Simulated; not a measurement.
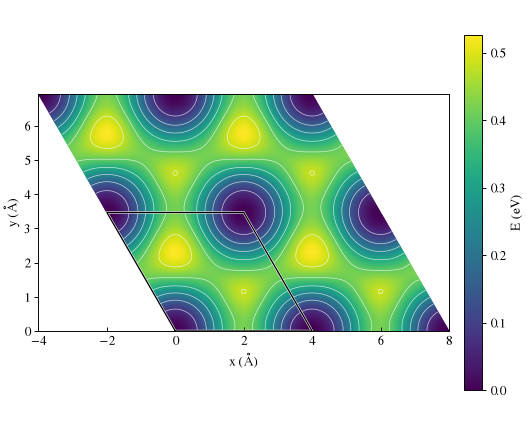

Cu on a GaAs(001) slab cut from the P6_3mc phase, its upper half relaxed before the scan (8 atoms of substrate and one adsorbate in a 1 × 1 cell). 
- Cu is moved over the surface cell at a fixed height above a rigid substrate; the origin of the map has the adsorbate above Ga8; the height is held at 2.50 Å.
- Places are given modulo a cell vector. The map is drawn in real space over the plane of the surface.
- The scan uses a 6 × 6 grid; 10 points were computed and 26 follow by symmetry.
- Energies: eV, counted from the lowest grid point.
- With one adsorbate in each 1 × 1 cell, its nearest image is 4.0 Å away, so neighbouring adsorbates interact. At a fixed height the lowest place need not be the adsorption site.
- These are results of an electronic-structure code, DFT PBE+D3(BJ), scalar-relativistic, plane waves, PAW, not measurements. Settings: cutoff 420 eV, k-mesh 9×9×1, gaussian smearing 0.05 eV, spin-polarised.

Drawn: a smooth colour map with a few white contour lines, the outline of one cell of the 2 × 2 shown. Between grid points the surface is interpolated.

The lowest grid point is at the top site over a surface Ga atom, (0/6, 0/6) of the cell vectors. No other kind of well shows on this grid. The highest grid point, a threefold hollow over a second-layer As atom, (2/6, 4/6) of the cell vectors, lies 0.526 eV above the lowest. On the interpolated surface the easiest way out of the lowest well to its copy in the next cell or period passes a barrier of about 0.42 eV. At the lowest point the adsorbate has 1 Ga at 2.50 Å as nearest neighbours, at the highest 1 As at 3.26 Å.

The scan is repeated with another setting: the height is held at 2.80 Å; all else is set up alike.

Q: What will the new map look like?

A: The lowest place stays at the top site over a surface Ga atom, (0/6, 0/6) of the cell vectors. The span from the lowest to the highest grid point shrinks from 0.526 to 0.450 eV. The easiest pass out of the lowest well goes from about 0.42 to about 0.36 eV on the interpolated surfaces. In the new map: at the lowest point the adsorbate has 1 Ga at 2.80 Å as nearest neighbours, at the highest 1 As at 3.56 Å and 3 Ga at 3.63 Å.

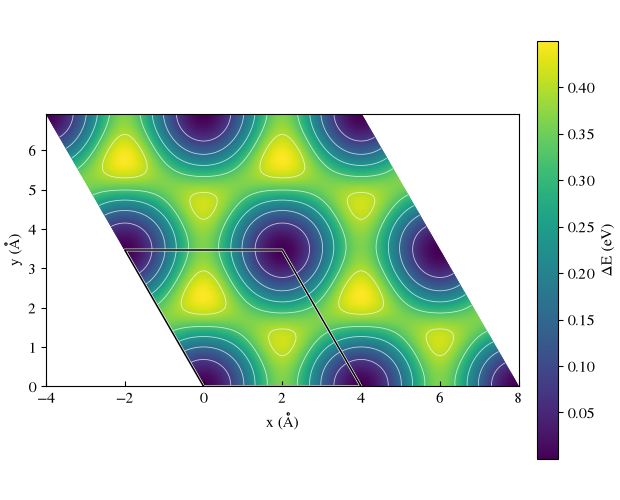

The map after the change, on a colour scale of its own. In the figure: a smooth colour map with a few white contour lines, the outline of one cell of the 2 × 2 shown. Between grid points the surface is interpolated.

PAW datasets: the set soft_1.

Of two timed runs behind this (inputs of 9 atoms), the shorter took 23 min of wall time and the longer 31 min, on 4 threads of Arm Neoverse V1. Launch command: `dft run input.yaml --threads 4 --pin off --max-ram 12288MiB --backend cpu --events-out ev --progress --plain --runs-dir out`. The hosts were shared, and the program was a development build.
